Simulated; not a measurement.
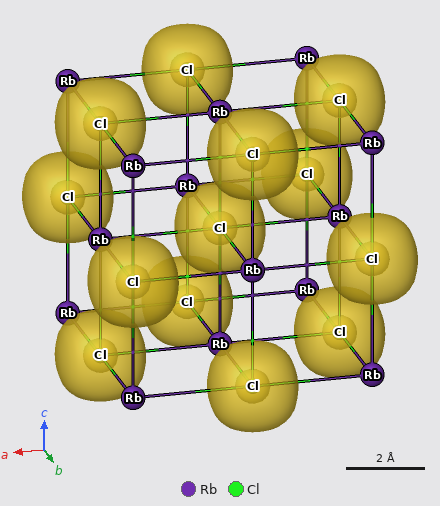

*RbCl. Isosurface of the ELF at 0.75 (yellow), seen at an oblique angle. Core shells and regions of very low density are left out. Sticks mark near contacts.*

Space group Fm-3m.

The calculation used DFT LDA, scalar-relativistic, plane waves, PAW.

```
CELL_PARAMETERS angstrom
6.37815 0.00000 0.00000
0.00000 6.37815 0.00000
0.00000 0.00000 6.37815
ATOMIC_POSITIONS crystal
Rb 0.00000 0.00000 0.00000
Rb 0.50000 0.50000 0.00000
Rb 0.50000 0.00000 0.50000
Rb 0.00000 0.50000 0.50000
Cl 0.50000 0.00000 0.00000
Cl 0.00000 0.50000 0.00000
Cl 0.00000 0.00000 0.50000
Cl 0.50000 0.50000 0.50000
```

Where are the electrons localised?

Answer. The surface consists of four regions wrapped around Cl (the valence shell of each), counted in one cell of 8 atoms. Any copies at cell faces, edges or corners count once.

Values along some short contacts:
Rb–Cl (3.19 Å): the ELF is about 0.05 at the midpoint; a closed-shell, largely ionic contact.

Does the calculation make it a metal, or give it a gap?

Answer. It is gapped, with a Kohn–Sham gap of 4.8 eV on the k-point mesh, an upper bound to the gap of this method.

A run of the LDA cell relaxation behind this (2 atoms in its input) needed 4.3 s of wall time on one thread of Intel Xeon Platinum 8488C (Sapphire Rapids), with a peak memory of 0.33 GiB. The host was shared, so the time is rough. The program was a development build.
